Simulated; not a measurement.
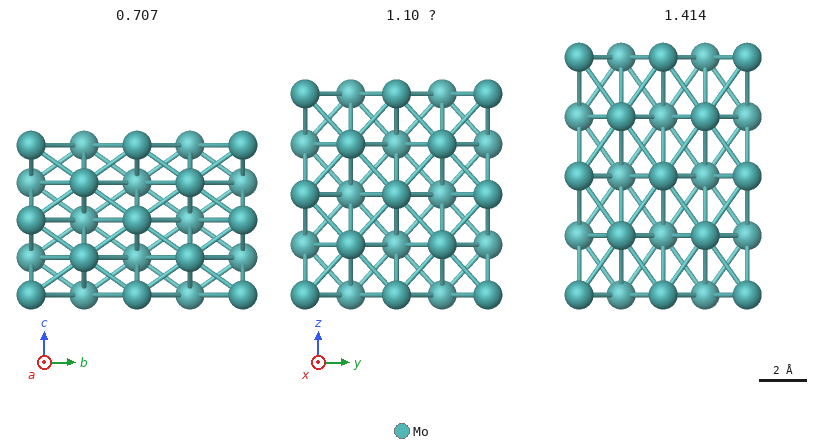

Crystalline Mo (Fm-3m): the ratio of the cell's length along z to its lengths across, counted as 1 for the reference, is changed at fixed volume (a tetragonal or Bain path), with the atoms kept at their fractional coordinates. x, y and z are the Cartesian axes of the input. The picture is a ball-and-stick view of the conventional cell (4 times the calculation's cell), repeated 2 × 2 × 2 with one cell outlined, seen along the a axis. Lengths and directions refer to the drawn axes.

Level of theory: DFT r2SCAN, scalar-relativistic, plane waves, PAW. (plane-wave cutoff 500 eV; k-point mesh 22 × 22 × 22; occupations gaussian; smearing width 0.15 eV; no spin polarisation). Energies (free energies at the smearing named) are counted from the cell as listed in its source, which wasn't relaxed.

```tsv
axial ratio over its reference value	energy change (meV/atom)
0.707	−467
0.780	−377
0.850	−200
0.920	−60
1.000	0
1.100	?
1.200	−120
1.300	−132
1.414	−21
```

One row is withheld. What is its energy?

A straight line between the two neighbours gives −60 meV/atom. A cubic through the four nearest rows (0.920, 1.000, 1.200, 1.300) gives, with Lagrange weights, (−0.2350)(−60) + (0.7500)(0) + (0.6429)(−120) + (−0.1579)(−132) = −42 meV/atom. The calculation gives −54 meV/atom, so the cubic is 12 meV/atom too high and the straight line 6 meV/atom too low, as the curve bends downwards here.

The whole profile:

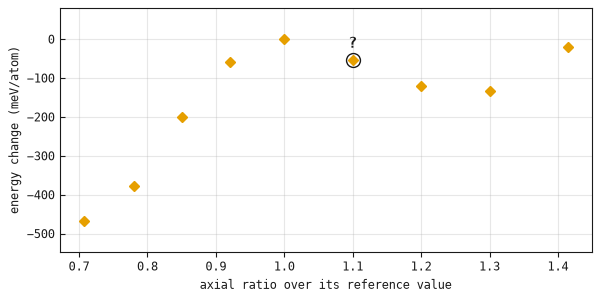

Run times: 9 of the runs behind this (r2SCAN single point) needed 3.5 to 11 s of wall time each (median 8.3 s), on one thread (processor not recorded). Launch command: `dft run input.yaml --threads 1 --pin off --max-ram 1228MiB --backend cpu --events-out ev --progress --plain --runs-dir out`. The program was a development build.
